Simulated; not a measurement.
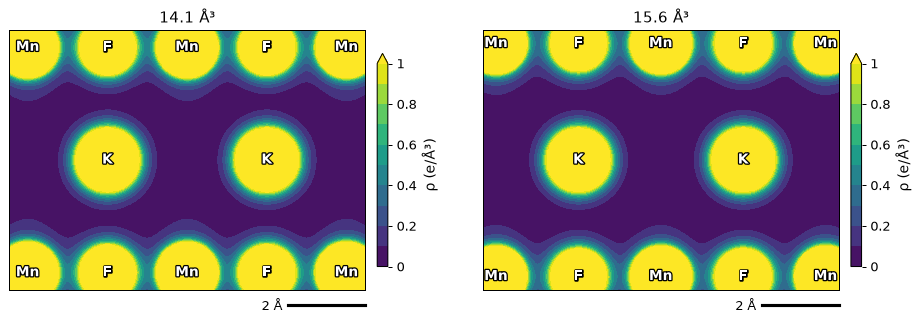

KMnF3. The valence charge density (pseudo) of cells scaled evenly to different volumes (given per atom above each panel), on the (101) plane of each (indices in the axes of the cell below), at one length scale and on one colour scale.

Spin-polarised.

Level of theory: Kohn-Sham DFT of a periodic cell, PBE, built-in PAW.

Core electrons are frozen (PAW), and the valence fields are smoothed inside the atomic spheres.

The largest cell:

```
Mn K F
1.0
     4.27146    0.00000    0.00000
     0.00000    4.27146    0.00000
     0.00000    0.00000    4.27146
Mn K F
1 1 3
Direct
  0.00000 0.00000 0.00000
  0.50000 0.50000 0.50000
  0.00000 0.00000 0.50000
  0.00000 0.50000 0.00000
  0.50000 0.00000 0.00000
```

| volume (Å³/atom) | Mn–F contact in the plane (Å) | ρ at its midpoint (e/Å³) | pressure (GPa) | gap on the mesh (eV) | largest moment (μB) | 
| --- | --- | --- | --- | --- | --- |
| 14.12 | 2.066 | 0.445 | 6.5 | 1.17 | 4.13 | 
| 15.29 | 2.122 | ? | ? | ? | ? | 
| 15.59 | 2.136 | 0.375 | −0.8 | 1.35 | 4.21 | 

> What values belong in the row with question marks?

Over the known rows ln ρ falls by 2.44 per Å of Mn–F distance (the line through the two), which gives 0.388 e/Å³ at 2.122 Å; the calculation gives 0.388 e/Å³. For the pressure, a straight line in volume between the neighbouring rows gives 0.7 GPa; the calculation gives 0.3, lower because pressure rises ever faster on compression. For the gap on the mesh, a straight line in volume between the neighbouring rows gives 1.31 eV; the calculation gives 1.32. For the largest moment, a straight line in volume between the neighbouring rows gives 4.19 μB; the calculation gives 4.19.

Cost: 3 timed runs behind this (PBE single point; inputs of 5 atoms) took 4.4 to 5.2 s of wall time each, on 2 threads of Arm Neoverse V2. Launch command: `dft run input.yaml --threads 2 --pin off --max-ram 5120MiB --backend cpu --events-out ev --progress --plain --runs-dir out`. The hosts were shared, so the times are rough. The program was a development build.
